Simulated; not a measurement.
Take the following structure.

```
CELL_PARAMETERS angstrom
3.94764 0.00000 0.00000
0.00000 3.94764 0.00000
0.00000 0.00000 5.42020
ATOMIC_POSITIONS crystal
Cu 0.00000 0.00000 0.00000
Cl 0.50000 0.00000 0.25000
Cu 0.50000 0.50000 0.50000
Cl 0.00000 0.50000 0.75000
```

Characterise the structure given above.

Chemical formula CuCl. Space group I-4m2 (No. 119), lattice body-centred tetragonal. Atoms per cell: 4 (2 Cu, 2 Cl). Each Cu has four Cl in a tetrahedral arrangement at 2.39 Å. Each Cl atom is coordinated by four Cu in a tetrahedral arrangement at 2.39 Å. The bonds build a three-dimensional framework.

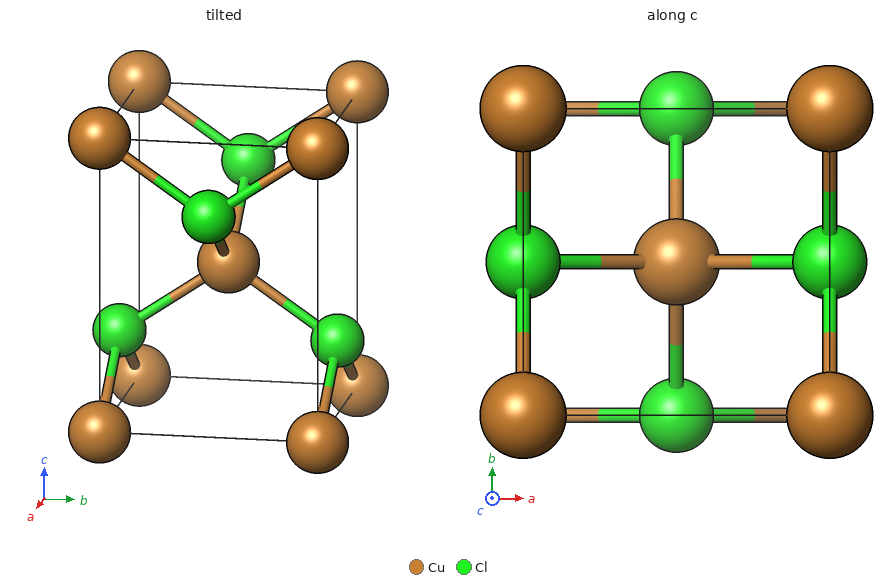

Structure drawing (ball-and-stick), viewed slightly off an axis and along the c axis. Thin lines show the conventional unit cell, with boundary atoms drawn in all their periodic places. Colours: copper orange, chlorine green.

The initial geometry was a structure as deposited in the Crystallography Open Database. The cell was then strained or its atoms displaced on purpose. It went into a calculation with the program.

The run behind this (2 atoms in its input) took 21 s of wall time on one thread (processor not recorded). The program was a development build.
